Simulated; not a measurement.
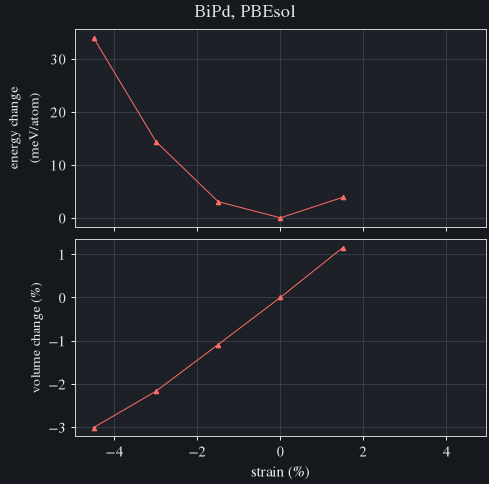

The picture above shows the energy change and volume change against strain for BiPd, space group P6_3/mmc (No. 194).

Cell as given: a = 4.255 Å, b = 4.255 Å, c = 5.643 Å, α = 90.00°, β = 90.00°, γ = 120.00°; 4 atoms.

Computed with an electronic-structure code: energy, stress and cell of a relaxed crystal along a series of strains, atoms and what the cell freedom names relaxed within the symmetry; plane waves with PAW datasets, Γ-centred k mesh; energies extrapolated to zero smearing. Level: PBEsol, no spin polarisation.

- wave cutoff: 420 eV
- k mesh: 12×12×10
- occupations: Gaussian
- smearing width: 0.1 eV
- strain kind: biaxial in the ab plane
- cell freedom: length and tilt of c free

The points at strain 3.0 % and 4.5 % are left out of the plot. What values does the calculation give there?

```json
{"strain (%)": "3.0", "energy change (meV/atom)": "14.60", "volume change (%)": "2.62"}
{"strain (%)": "4.5", "energy change (meV/atom)": "33.37", "volume change (%)": "4.36"}
```

Wall times with 4 atoms in the input: PBEsol single point, 20 s; PBEsol cell relaxation (6 runs), 1.7 to 2.1 min each. They ran on one thread of Arm Neoverse V1. The times give a sense of scale, and aren't a controlled comparison. The hosts were shared, so the times are rough. The program was a development build.
